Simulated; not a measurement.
SnH10Cl4O5

Input file:

```
crystal:
  lattice:
    - [6.245581, -5.047598, 0.0]
    - [6.245581, 5.047598, 0.0]
    - [-2.02621, 0.0, 8.538783]
  atoms:
    - { symbol: Sn, position: [0.74535, 0.25465, 0.25] }
    - { symbol: Sn, position: [0.25465, 0.74535, 0.75] }
    - { symbol: H, position: [0.582689, 0.854271, 0.239419] }
    - { symbol: H, position: [0.854271, 0.582689, 0.739419] }
    - { symbol: H, position: [0.411136, 0.782322, 0.221359] }
    - { symbol: H, position: [0.626568, 0.603286, 0.329618] }
    - { symbol: H, position: [0.698835, 0.525772, 0.501979] }
    - { symbol: H, position: [0.782322, 0.411136, 0.721359] }
    - { symbol: H, position: [0.603286, 0.626568, 0.829618] }
    - { symbol: H, position: [0.157709, 0.89173, 0.340144] }
    - { symbol: H, position: [0.10827, 0.842291, 0.159856] }
    - { symbol: H, position: [0.525772, 0.698835, 0.001979] }
    - { symbol: H, position: [0.474228, 0.301165, 0.998021] }
    - { symbol: H, position: [0.89173, 0.157709, 0.840144] }
    - { symbol: H, position: [0.842291, 0.10827, 0.659856] }
    - { symbol: H, position: [0.396714, 0.373432, 0.170382] }
    - { symbol: H, position: [0.217678, 0.588864, 0.278641] }
    - { symbol: H, position: [0.301165, 0.474228, 0.498021] }
    - { symbol: H, position: [0.373432, 0.396714, 0.670382] }
    - { symbol: H, position: [0.588864, 0.217678, 0.778641] }
    - { symbol: H, position: [0.145729, 0.417311, 0.260581] }
    - { symbol: H, position: [0.417311, 0.145729, 0.760581] }
    - { symbol: Cl, position: [0.7888, 0.98715, 0.070601] }
    - { symbol: Cl, position: [0.98715, 0.7888, 0.570601] }
    - { symbol: Cl, position: [0.866489, 0.411299, 0.098115] }
    - { symbol: Cl, position: [0.411299, 0.866489, 0.598115] }
    - { symbol: Cl, position: [0.588701, 0.133511, 0.401885] }
    - { symbol: Cl, position: [0.133511, 0.588701, 0.901885] }
    - { symbol: Cl, position: [0.01285, 0.2112, 0.429399] }
    - { symbol: Cl, position: [0.2112, 0.01285, 0.929399] }
    - { symbol: O, position: [0.534137, 0.749035, 0.203424] }
    - { symbol: O, position: [0.749035, 0.534137, 0.703424] }
    - { symbol: O, position: [0.659334, 0.500067, 0.386385] }
    - { symbol: O, position: [0.191879, 0.808121, 0.25] }
    - { symbol: O, position: [0.500067, 0.659334, 0.886385] }
    - { symbol: O, position: [0.499933, 0.340666, 0.113615] }
    - { symbol: O, position: [0.808121, 0.191879, 0.75] }
    - { symbol: O, position: [0.340666, 0.499933, 0.613615] }
    - { symbol: O, position: [0.250965, 0.465863, 0.296576] }
    - { symbol: O, position: [0.465863, 0.250965, 0.796576] }
kpoints:
  mp_grid: { grid: [3, 3, 3] }
scf:
  occupations: { method: fermi_dirac, width: 0.02 }
hamiltonian:
  xc: r2scan
  pseudopotentials: { kind: paw }
output:
  forces: true
  stress: true
  populations: true
  efg:
    quadrupole_moments_barn: { Sn: -0.132, H: 0.00285783, Cl: -0.08112, O: -0.02558 }
    contact_densities: true
  write_density: true
  write_potential: true
  elf: true
  volumetric_format: npy
```

Command:

```sh
dft run input.yaml --threads 1 --pin off --max-ram 2560MiB --backend cpu --events-out ev --progress --plain --runs-dir out
```

Space group C2/c; a cell that goes back to a database of computed crystals (as listed there, or changed since), not necessarily the ambient phase; not relaxed (largest force 0.6 eV/Å); computed pressure about −2 GPa in this cell.

All numbers below come from an electronic-structure code, DFT, r2SCAN, plane-wave PAW, default files, scalar-relativistic.

Core electrons are frozen (PAW), and the valence fields are smoothed inside the atomic spheres.

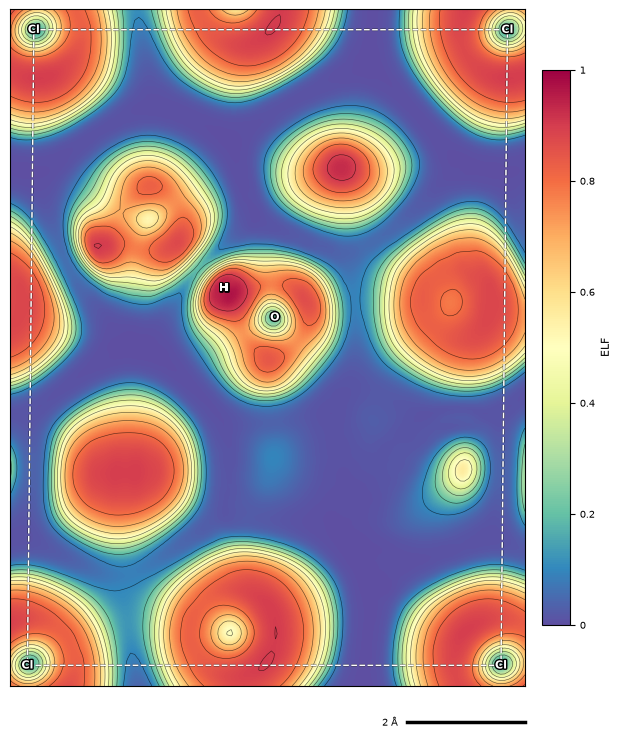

Figure 1. ELF on the (011̄) plane of the calculation cell.

> What does the map show?

The plane passes through H, Cl and O nuclei.
Atoms just off the plane (H, 0.3 Å away, Cl, 0.3 Å away and O, 0.3 Å away) can leave unmarked features too.
O–H (1.01 Å): the ELF climbs to about 0.95 towards the hydrogen, as it does in any bond to H (an ordinary covalent bond to hydrogen).
The ELF also peaks beside Cl, away from the bonds: lone-pair regions.

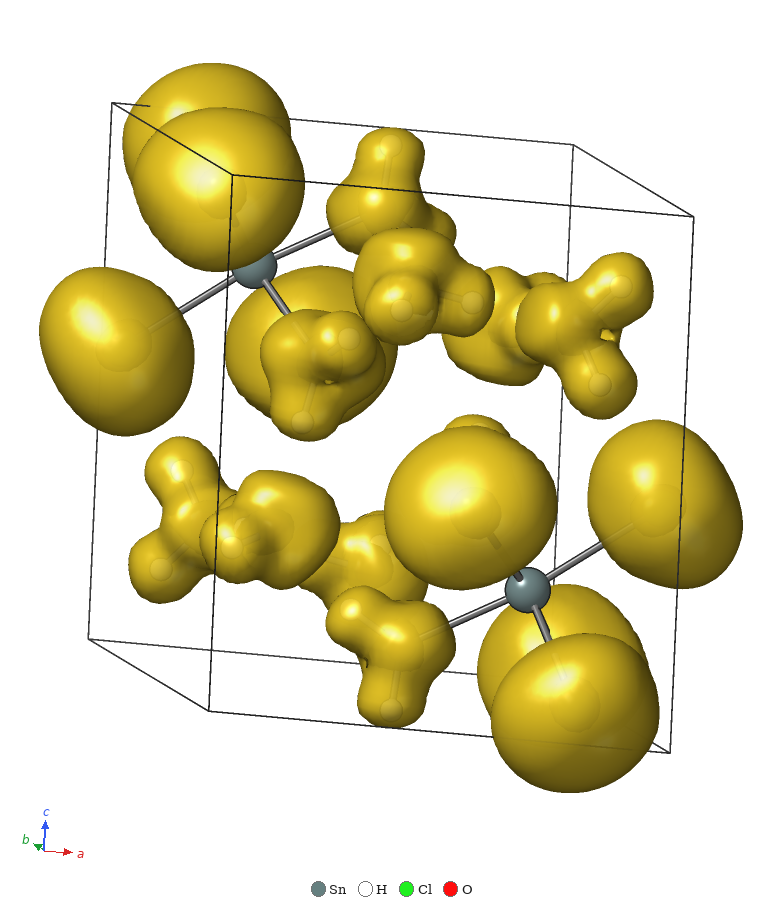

Figure 2. Isosurface of the electron localisation function at 0.7 (yellow), seen slightly off an axis. Core shells and regions of very low density are left out. Sticks mark near contacts.

> Identify the bonds, lone pairs and shells in this picture.

At this value the surface marks out eight regions wrapped around Cl (the valence shell of each) and ten joined regions spread over several atoms (H, O), in which their bonds and any lone pairs are merged, counted in one cell of 40 atoms. Any copies at cell faces, edges or corners count once.


O–H (0.98 Å): the ELF climbs to about 1 towards the hydrogen (a covalent bond by its length). Sn–O (2.16 Å): the ELF peaks at about 0.85 in the valence shell of O, 0.6 Å from its nucleus, and is about 0.20 at the midpoint; no localised pair shows between them.

> Does the calculation make it a metal, or give it a gap?

It is gapped, with a Kohn–Sham gap of 3.8 eV at the computed k-points, an upper bound to the gap of this method.

Timing: the run behind this (40 atoms in its input) took 3.1 min on one thread of Arm Neoverse V1. The host was shared, and the program was a development build.
